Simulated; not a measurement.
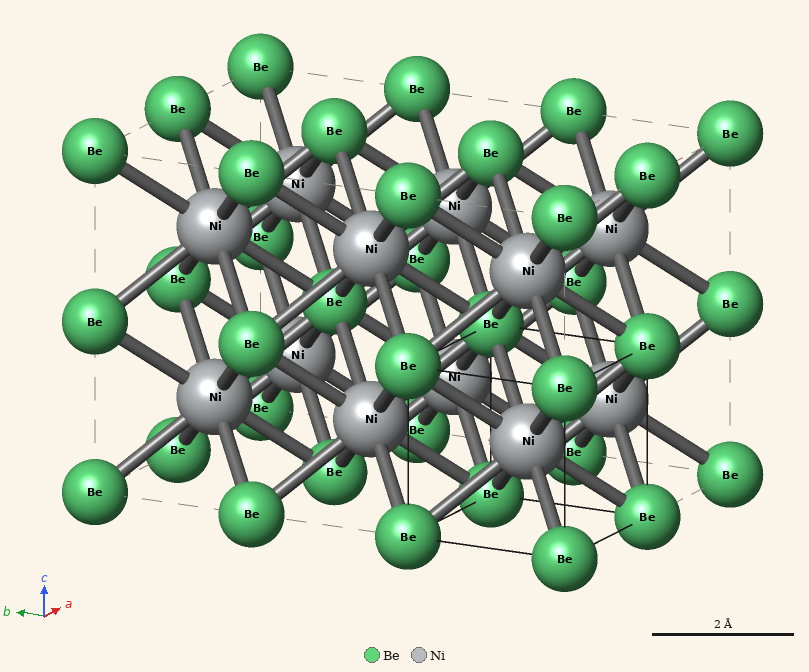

The crystal in a ball-and-stick representation, seen from a general direction. The picture spans 2×3×2 cells, one conventional unit cell being drawn with solid lines. Cell: a = 2.516 Å, b = 2.516 Å, c = 2.516 Å, α = 90.00°, β = 90.00°, γ = 90.00°.

Describe the arrangement of the atoms.

The material is BeNi. It belongs to space group Pm-3m (No. 221) and has a primitive cubic lattice. The prototype is caesium chloride (CsCl, B2) type. Counting shared atoms by their share gives 1 Be, 1 Ni, or 2 atoms. Each Be atom has eight Ni in a cubic arrangement at about 2.2 Å around it. Ni is surrounded by eight Be in a cubic arrangement at about 2.2 Å. Some metal-metal contacts may not be counted. The bonds build a three-dimensional framework.

Starting structure: a structure listed in the Materials Project. The cell was then strained or its atoms displaced on purpose. The program was used for an electronic-structure calculation on it.

At this level of theory the cell isn't at rest (compressed, at 26 GPa), so its distances can differ from those at equilibrium, the more so the softer the solid.

Run time: the run behind this (2 atoms in its input) took 32 s of wall time on one thread of Arm Neoverse V1, with a peak memory of 0.4 GiB. Launch command: `dft run input.yaml --threads 1 --pin off --max-ram 3072MiB --backend cpu --events-out ev --progress --plain --runs-dir out`. The host was shared, and the program was a development build.
